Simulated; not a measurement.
**Run report: PbSe, GW calculation**

- system: PbSe (Fm-3m, 2 atoms in the cell)
- method: G0W0 on HSE06, plane waves, PAW, no spin polarisation (unnamed code)

The structure derives from an entry of the Crystallography Open Database. The geometry comes from this level: r2scan-rvv10. It belongs to a series of runs on one base structure; here: starting point. Figures and captions count atoms from 1; the log counts them from 0 in places.

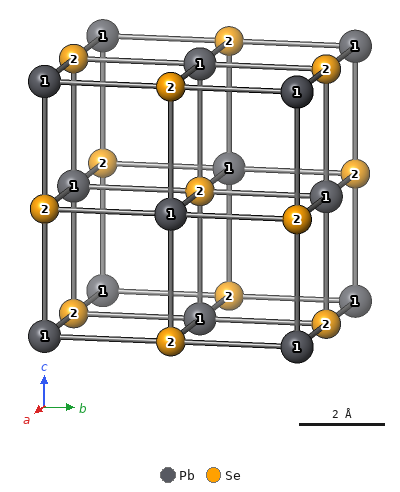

**Figure 1.** The structure as given in the input (ball-and-stick view of the cell 4 times as large as that of the calculation, set on its symmetry axes, seen slightly off an axis; atoms are numbered from 1 in the order of the input). Near neighbours in the crystal (not all of them lie inside the picture): Pb has 6 Se at 3.07 Å; Se has 6 Pb at 3.07 Å.

Results in brief

- outcome: converged
- space group (tolerance 0.01 Å): Fm-3m (225)
- electrons treated: 30
- free energy: −17381.7317 eV
- Fermi energy: 8.606 eV
- gap on the k-point mesh: 0.73 eV
- quasiparticle gap on the mesh: 0.72 eV
- hardware: 4 threads of Arm Neoverse V1, 24 GiB of memory available, shared host
- wall time: 63 s (CPU time 3.1 min)
- peak memory: 0.9 GiB

The GW levels are not extrapolated in basis or mesh. Spin–orbit coupling is left out, which matters for Pb.

The input
```yaml
crystal:
  lattice:
    - [0.0, 3.0696893648, 3.0696893648]
    - [3.0696893648, 0.0, 3.0696893648]
    - [3.0696893648, 3.0696893648, 0.0]
  atoms:
    - { symbol: Pb, position: [0.0, 0.0, 0.0] }
    - { symbol: Se, position: [0.5, 0.5, 0.5] }
kpoints:
  mp_grid: { grid: [4, 4, 4] }
hamiltonian:
  xc: hse06
scf:
  occupations: { method: fixed }
gw:
  n_empty_bands: 217
  ecut_chi: 140
  qp_bands: [v2, c2]
  qp_kpoints: band_edges
  screening: { model: contour_deformation }
```

Run as:
```bash
dft run input.yaml --threads 4 --pin off --max-ram 5529MiB --backend cpu --events-out ev --progress --plain --runs-dir out
```

The program's output
```
Engine: dft, aarch64-unknown-linux-gnu
Pseudopotentials: kind: paw
Pseudopotential: Pb, paw, valence charge 14, recommended cutoff 420 eV (normal), Pb.paw
Pseudopotential: Se, paw, valence charge 16, recommended cutoff 420 eV (normal), Se.paw
Functional definition: HSE06
  parameter a = 0.25
  parameter omega = 0.11/bohr
  exchange = pbe_x - a*pbe_x_sr(omega) + a*exact_x_sr(omega)
  correlation = pbe_c
davidson cushion auto → on  (no smearing: the cushion is to keep the highest requested band from converging to the state above it; pin scf.eigensolver.cushion to override)
Crystal: 2 atoms, lattice volume = 57.851 Å³
Basis set: ecut = 420 eV, 1139 PW (Γ)
Bands: 19, of which v1, the nominal top of the filled ones, is band 15 counted from 1 (14 counted from 0)
Symmetry: 48 space group operations
Space group: Fm-3m (ITA 225), of the structure as read, at distance tolerance 3.9e-5 Å
k-points: 8 of 64
Non-local potential: Pb, projectors of the file, l = 0: 2, l = 1: 2, l = 2: 2, l = 3: 2
Non-local potential: Se, projectors of the file, l = 0: 2, l = 1: 2, l = 2: 3, l = 3: 1
PAW form: soft (Blöchl's): semilocal exchange-correlation on the pseudo side does not see the compensation charge
PAW frozen core: Pb, regenerated for the run's functional, and the local potential with it (the file was generated under x = pbe(κ = 0.804, μ = 0.2195149727645171), c = pbe(β = 0.06672455060314922))
PAW frozen core: Se, regenerated for the run's functional, and the local potential with it (the file was generated under x = pbe(κ = 0.804, μ = 0.2195149727645171), c = pbe(β = 0.06672455060314922))
PAW one-centre angular grid: Pb, 590 points (default); XC on 64 Gauss nodes
PAW one-centre angular grid: Se, 590 points (default); XC on 64 Gauss nodes
Initial density: superposition of atomic densities (neutral atoms: chi_scale 0, normalization atom), corrected by the library's trained network
Initial wavefunctions: pseudopotential atomic-orbital guess
Functional: x = pbe(κ = 0.804, μ = 0.2195149727645171), c = pbe(β = 0.06672455060314922), warm-up for x = pbe(κ = 0.804, μ = 0.2195149727645171) + 0.25 (exact − pbe) at short range (hse, ω = 0.20786987370883472 Å⁻¹), c = pbe(β = 0.06672455060314922); HSE06 as pw.x's `hse` composes it (authors' and Libxc's form: `xc: wpbeh`)
SCF iter   1: F=—  HF=-17376.600477 eV  |F-HF|=—  |Δ(HF+E_count)|=         —  Δρ=7.84e-4  dr2=2.54e-4  ethr=1.77e-3  ⟨swp⟩=8.5  Hψ=636  notcnv=0
preconditioner: auto → none  [insulator: Δε(μ)=0.316 eV  Ē_g=15.334 eV  n_scr=14 (ndim 8)  ℏωp=21.8 eV  f_vac=0.019]
SCF iter   2: F=—  HF=-17376.600797 eV  |F-HF|=—  |Δ(HF+E_count)|=   3.20e-4  Δρ=3.02e-4  dr2=5.47e-5  ethr=8.45e-7  ⟨swp⟩=5.8  Hψ=626  notcnv=0  defer=2
SCF iter   3: F=-17376.600825 eV  HF=-17376.600817 eV  |F-HF|=7.95e-6  |Δ(HF+E_count)|=   2.03e-5  Δρ=1.35e-4  dr2=5.65e-6  ethr=1.82e-7  ⟨swp⟩=4.0  Hψ=406  notcnv=0  defer=1
SCF 1 stopped early in 3 iterations: F = -17376.600825 eV  dr2 = 5.65e-6
  greatest PAW one-centre occupation: 1.000 electrons in one spin orbital (limit 2), on the Se atom at site 1 (counted from 0), in its partial waves of l = 2
Initial density: handed on by an earlier stage of this run
Initial wavefunctions: those handed on with the density
Functional: x = pbe(κ = 0.804, μ = 0.2195149727645171) + 0.25 (exact − pbe) at short range (hse, ω = 0.20786987370883472 Å⁻¹), c = pbe(β = 0.06672455060314922); HSE06 as pw.x's `hse` composes it (authors' and Libxc's form: `xc: wpbeh`)
Exchange kernel: α = 0.2500, screened, ω = 0.2079 Å⁻¹, Wigner–Seitz truncation, v(0) = 1036.1723 eV·Å³, q-mesh 4×4×4, nearest image of the exchange supercell L = 17.36 Å, pair-density grid 18×18×18, without the augmentation charges, whose exchange is taken in its separable form by FFT convolution over the k-point mesh (sized by the pseudopotential files, 24×24×24 at the most), smooth part of the exact exchange by density-matrix convolution
Frozen-core exchange: fock
SCF iter   1: F=—  HF=-17381.735148 eV  |F-HF|=—  |Δ(HF+E_count)|=         —  Δρ=5.50e-3  dr2=1.72e-2  ethr=1.88e-7  ⟨swp⟩=7.6  Hψ=889  notcnv=0
preconditioner: auto → none  [insulator: Δε(μ)=0.724 eV  Ē_g=17.153 eV  n_scr=14 (ndim 8)  ℏωp=21.8 eV  f_vac=0.019]
SCF iter   2: F=—  HF=-17381.726016 eV  |F-HF|=—  |Δ(HF+E_count)|=   9.13e-3  Δρ=2.37e-3  dr2=3.57e-3  ethr=1.88e-7  ⟨swp⟩=5.0  Hψ=667  notcnv=0
SCF iter   3: F=—  HF=-17381.725532 eV  |F-HF|=—  |Δ(HF+E_count)|=   4.83e-4  Δρ=7.46e-4  dr2=9.32e-4  ethr=1.88e-7  ⟨swp⟩=4.0  Hψ=552  notcnv=0
SCF iter   4: F=—  HF=-17381.731707 eV  |F-HF|=—  |Δ(HF+E_count)|=   6.17e-3  Δρ=7.52e-4  dr2=2.86e-4  ethr=1.88e-7  ⟨swp⟩=4.5  Hψ=640  notcnv=0
iter 5 solved again at ethr=1.08e-8 eV; its pass at ethr=1.88e-7 eV (dr2=3.25e-6 eV) is discarded
SCF iter   5: F=—  HF=-17381.731610 eV  |F-HF|=—  |Δ(HF+E_count)|=   9.65e-5  Δρ=9.96e-5  dr2=1.18e-5  ethr=1.08e-8  ⟨swp⟩=2.5  Hψ=833  notcnv=0
SCF iter   6: F=-17381.731683 eV  HF=-17381.731684 eV  |F-HF|=9.76e-7  |Δ(HF+E_count)|=   7.36e-5  Δρ=6.99e-5  dr2=2.53e-6  ethr=1.08e-8  ⟨swp⟩=4.1  Hψ=546  notcnv=0
SCF 2 stopped early in 6 iterations: F = -17381.731683 eV  dr2 = 2.53e-6
hybrid outer 1: dexx = +7.074e-3 eV, tail = 4.81e-5 eV
Exchange kernel: α = 0.2500, screened, ω = 0.2079 Å⁻¹, Wigner–Seitz truncation, v(0) = 1036.1723 eV·Å³, q-mesh 4×4×4, nearest image of the exchange supercell L = 17.36 Å, pair-density grid 18×18×18, without the augmentation charges, whose exchange is taken in its separable form by FFT convolution over the k-point mesh (sized by the pseudopotential files, 24×24×24 at the most), smooth part of the exact exchange by density-matrix convolution
Frozen-core exchange: fock
SCF iter   1: F=—  HF=-17381.731716 eV  |F-HF|=—  |Δ(HF+E_count)|=         —  Δρ=4.37e-5  dr2=6.50e-7  ethr=8.02e-7  ⟨swp⟩=2.2  Hψ=338  notcnv=0
preconditioner: auto → none  [insulator: Δε(μ)=0.728 eV  Ē_g=17.132 eV  n_scr=14 (ndim 8)  ℏωp=21.8 eV  f_vac=0.021]
SCF iter   2: F=—  HF=-17381.731717 eV  |F-HF|=—  |Δ(HF+E_count)|=   6.39e-7  Δρ=2.35e-5  dr2=1.74e-7  ethr=1.93e-9  ⟨swp⟩=4.5  Hψ=598  notcnv=0
SCF iter   3: F=-17381.731717 eV  HF=-17381.731717 eV  |F-HF|=2.10e-9  |Δ(HF+E_count)|=   2.12e-9  Δρ=9.56e-6  dr2=7.37e-8  ethr=3.42e-10  ⟨swp⟩=2.4  Hψ=339  notcnv=0
SCF 3 converged in 3 iterations: F = -17381.731717 eV  dr2 = 7.37e-8
```

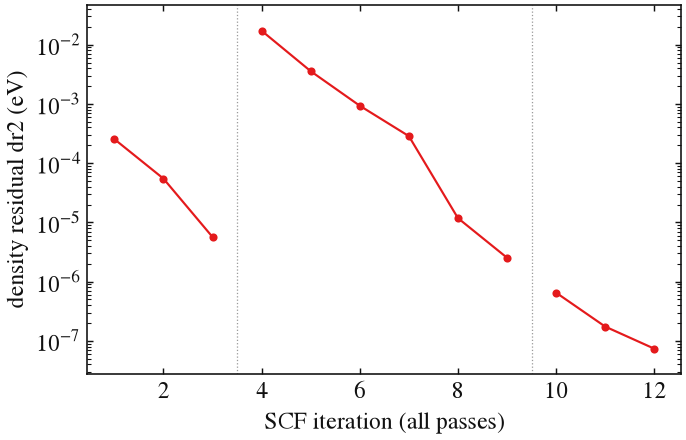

**Figure 2.** Convergence of the self-consistent field: density residual dr2 against the SCF iteration. The run starts with a semilocal functional; after that each stretch between dotted lines is one SCF of the hybrid functional between two exact rebuilds of the exchange operator by the outer loop. Early passes are stopped at a loose threshold. The passes take 3, 6 and 3 iterations.

```
hybrid outer 2: dexx = +3.020e-7 eV, tail = 1.86e-7 eV, Δε = 1.83e-3 eV (about 2.09e-4 eV left of the loop's levels)
NSCF: frozen V_eff on 8 k-points
Exchange-term sweep: 0 of 8 (spin, k) points
Exchange-term sweep: 1 of 8 (spin, k) points
Exchange-term sweep: 2 of 8 (spin, k) points
Exchange-term sweep: 3 of 8 (spin, k) points
Exchange-term sweep: 4 of 8 (spin, k) points
Exchange-term sweep: 5 of 8 (spin, k) points
Exchange-term sweep: 6 of 8 (spin, k) points
Exchange-term sweep: 7 of 8 (spin, k) points
Exchange-term sweep: 8 of 8 (spin, k) points
G₀W₀ screening: q 1/8
G₀W₀ screening: q 2/8 (q-point 5)
G₀W₀ screening: q 3/8 (q-point 6)
G₀W₀ screening: q 4/8 (q-point 2)
G₀W₀ screening: q 5/8 (q-point 4)
G₀W₀ screening: q 6/8 (q-point 8)
G₀W₀ screening: q 7/8 (q-point 3)
G₀W₀ screening: q 8/8 (q-point 7)
G₀W₀ self-energy: k 1/3
G₀W₀ self-energy: k 2/3
G₀W₀ self-energy: k 3/3
NSCF: frozen V_eff on 1 k-points
hybrid SCF converged: 2 outer / 9 inner (+3 warm-up), last move |dexx| = 3.02e-7 eV, tail = 1.86e-7 eV
Stability not checked: this state was not tested for a lower state beside it, because the functional holds exact exchange (a hybrid, or Hartree-Fock), whose exchange loop this test does not read (fock_operator; see scf.lower_state_search)
Free energy (F): -17381.731717 eV
Frozen-core exchange: fock
Harris-Foulkes:  -17381.731717 eV  (|F-HF|=2.10e-9)
Internal energy: -17381.731717 eV  (E = F + TS)
E sigma→0 (E₀):  -17381.731717 eV
Fermi energy:    8.606365 eV
--- Per-component energies (eV) ---
  E_band       = -499.809562
  E_kinetic    = 404.528069
  E_local      = -3541.817121  (includes V_loc(G=0)·N_el)
  E_nonlocal   = -246.509479
  E_hartree    = 1650.331628
  E_xc         = -259.932988
  E_vxc        = -184.998578  (∫ρ·V_xc dr)
  E_exx        = -99.551545  (= α·E_x^exact, valence–valence)
  E_paw        = -12285.200954  (= ΣΔE_a)
  E_vpaw       = -32.572000  (= ΣTr[D̂ρ^β])
  E_aug_tail   = -0.000626  (compensation charges beyond the density's cutoff)
  E_ewald      = -3002.838634
  E_core_change = -0.740068  (= ΣΔE_core)
  E_smearing   = -0.000000  (= −TS)
  E_closure    = -0.000000  (closes the sum)
  Σ components = -17381.731717   (vs F -17381.731717, Δ=0.00e0)
--- Band table (eV; the first three rows and the last of 8) ---
  k-point 0: bands = ["-42.4838", "-42.4838", "-42.4802", "-42.4802", "-42.4802", "-10.0325", "-10.0325", "-10.0240", "-10.0240", "-10.0240", "-6.3378", "1.9594", "6.4554", "6.4554", "6.4554", "14.0602", "14.0602"]
  k-point 1: bands = ["-42.4838", "-42.4838", "-42.4801", "-42.4801", "-42.4801", "-10.0454", "-10.0454", "-10.0226", "-10.0094", "-10.0094", "-5.8546", "0.4550", "6.6249", "6.6249", "7.4925", "11.2742", "12.0811"]
  k-point 2: bands = ["-42.4838", "-42.4838", "-42.4801", "-42.4801", "-42.4801", "-10.0592", "-10.0592", "-10.0219", "-9.9938", "-9.9938", "-5.1775", "-0.9529", "6.8712", "6.8712", "8.6064", "9.3341", "10.7832"]
  k-point 7: bands = ["-42.4838", "-42.4838", "-42.4801", "-42.4801", "-42.4801", "-10.1273", "-10.0361", "-10.0123", "-10.0123", "-9.9812", "-4.7425", "-0.0262", "3.9045", "3.9045", "7.6704", "11.0194", "14.2543"]
  guard bands above this table: 2 of the run's 19 bands. The solve was not asked for them (output.publish_guard_bands: true or output.eigenvalues: true publishes all)
--- G₀W₀: contour deformation, 7 samples at zero and on the imaginary axis and 1 off it, 64 q-points, 217 empty bands' worth ---
  eigenvalues of the whole cell's RPA ε∞ on this k-mesh (on a slab, of 1 + 4πα/V) = 22.9972, 22.9972, 22.9972; static W/v taken at q = 0 is 0.043484
  bands read: the sum over 232 bands ends inside a degenerate multiplet in 1 slot, whose members it reads at an even weight; the widest, k=0: bands 232 to 234 (counted from 1) at 1/3 each
  gw.qp_kpoints: band_edges: 3 of 8 stored k-points solved, in 1 pass; an edge of the gap read off the rows below is read off those points alone
    valence top: of the k-points left out ik 1 came nearest to being solved in a further pass, in band 15 (counted from 1, as in the quasiparticle table): it holds the edge there only if its correction is more favourable than any solved in that band by at least 1.066 eV; those differ by 0.048 eV
    conduction bottom: of the k-points left out ik 1 came nearest to being solved in a further pass, in band 16 (counted from 1, as in the quasiparticle table): it holds the edge there only if its correction is more favourable than any solved in that band by at least 1.940 eV; those differ by 0.030 eV
    ik  band        ε_KS         Σx   Σc(E_QP)       V_xc       Z   E_QP_lin       E_QP  E_QP is
     2    14      6.8712   -17.2381     1.8696   -15.2750  0.7368     6.7773     6.7777  root
     2    15      8.6064   -17.0316     0.6853   -16.1683  0.7648     8.4271     8.4283  root
     2    16      9.3341    -7.7389    -3.4298   -10.9834  0.7833     9.1499     9.1488  root
     2    17     10.7832    -8.1328    -3.5841   -11.5617  0.7759    10.6288    10.6280  root
     5    14      6.7354   -16.9216     1.8443   -14.9826  0.7365     6.6404     6.6408  root
     5    15      7.7917   -16.1556     0.9025   -15.0866  0.7594     7.6240     7.6252  root
     5    16     10.4500    -9.0850    -3.4827   -12.4085  0.7719    10.2918    10.2909  root
     5    17     11.2884    -8.7362    -3.6529   -12.2467  0.7693    11.1468    11.1460  root
     7    14      3.9045   -15.6121     2.7955   -12.8702  0.6820     3.9578     3.9581  root
     7    15      7.6704   -17.2763     1.3350   -15.8114  0.7509     7.5399     7.5405  root
     7    16     11.0194    -8.4056    -3.7332   -11.9834  0.7718    10.8649    10.8640  root
     7    17     14.2543    -7.8219    -4.5150   -12.0362  0.7344    13.9572    13.9536  root
```

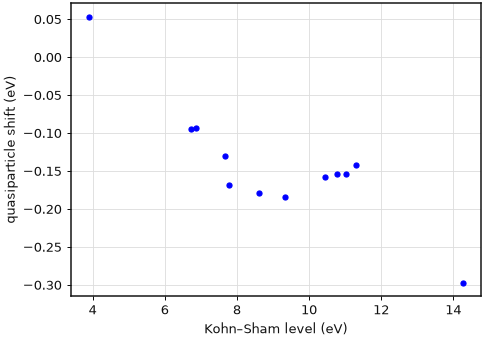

**Figure 3.** Quasiparticle corrections (linearised) against the Kohn–Sham levels, for the bands and k-points computed. On this mesh the gap goes from 0.73 to 0.72 eV.

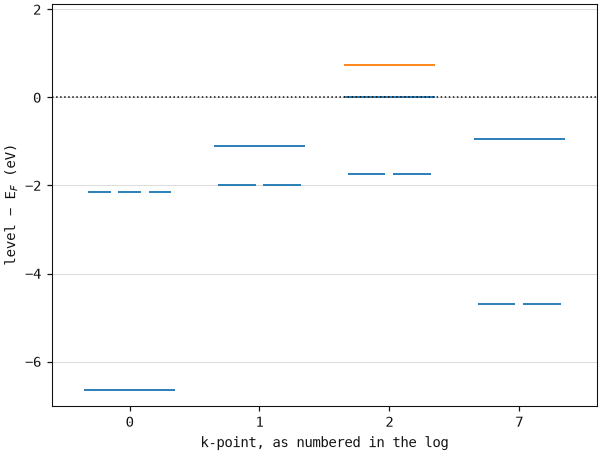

**Figure 4.** Kohn–Sham levels near the Fermi level (dotted) at the few k-points that the log prints; levels within 0.02 eV of each other stand side by side. Among these points the highest filled and lowest empty levels are 0.73 eV apart, which is the gap on the mesh.
